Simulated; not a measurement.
The calculation's input:

```
crystal:
  lattice:
    - [3.5961, 0.0, 0.0]
    - [0.0, 3.5961, 0.0]
    - [0.0, 0.0, 5.177]
  atoms:
    - { symbol: Zr, position: [0.0, 0.0, 0.0] }
    - { symbol: Zr, position: [0.5, 0.5, 0.5] }
    - { symbol: O, position: [0.0, 0.5, 0.203] }
    - { symbol: O, position: [0.0, 0.5, 0.703] }
    - { symbol: O, position: [0.5, 0.0, 0.297] }
    - { symbol: O, position: [0.5, 0.0, 0.797] }
kpoints:
  mp_grid: { grid: [10, 10, 6] }
scf:
  occupations: { method: fermi_dirac, width: 0.08 }
hamiltonian:
  xc: pbesol
  pseudopotentials: { kind: paw }
relax:
  f_tol: 0.002
  max_steps: 80
  cell: {}
output:
  forces: true
  stress: true
  write_density: true
  write_potential: true
  elf: true
  volumetric_format: npy
```

Run with:

```sh
dft run input.yaml --threads 2 --pin off --max-ram 6144MiB --backend cpu --events-out ev --progress --plain --runs-dir out
```

Below, planes, directions and counts refer to the conventional cell (a = 3.58 Å, b = 3.58 Å, c = 5.18 Å, α = 90.00°, β = 90.00°, γ = 90.00°).

The fields are those of the relaxed geometry.

Space group P4₂/nmc.

Level of theory: DFT, PBEsol, PAW with the program's default frozen-core files, scalar-relativistic; relaxation of cell and atoms.

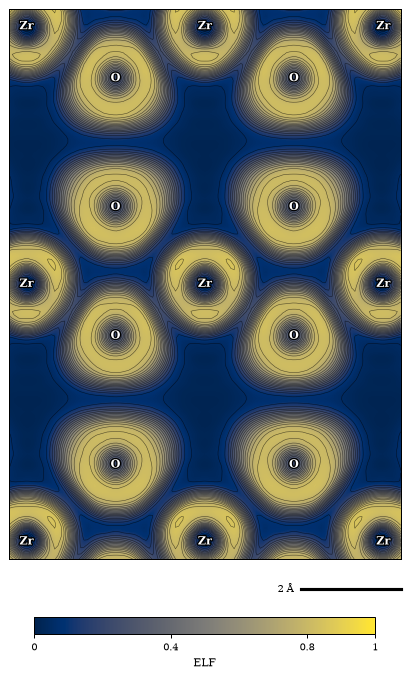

ZrO₂. Electron localisation function on the (010) plane of the conventional cell.

In a PAW calculation such maps are meaningful between the atoms, not at the nuclei.

Describe what can be read from this map.

Answer.
- Atoms in the plane: Zr and O.
- Zr–O (2.07 Å): the ELF peaks at about 0.85 in the valence shell of O, 0.6 Å from its nucleus, and drops to about 0.25 between the two atoms: no localised pair shows between them.
- Zr–O (2.37 Å): the ELF peaks at about 0.85 in the valence shell of O, 0.6 Å from its nucleus, and drops to about 0.10 between the two atoms; no shared electron pair shows on this line.
- The features right at Zr lie inside the PAW spheres, where the map follows smoothed inner orbitals and isn't to be read closely.

Does the calculation give a band gap?

Answer. It is gapped, with a Kohn–Sham gap of 4.0 eV at the computed k-points, an upper bound to the gap of this method.

The PBEsol relaxation behind this (6 atoms in its input) took 38 s of wall time on 2 threads of Arm Neoverse V1, with a peak memory of 0.44 GiB. The host was shared with other jobs. The program was a development build.
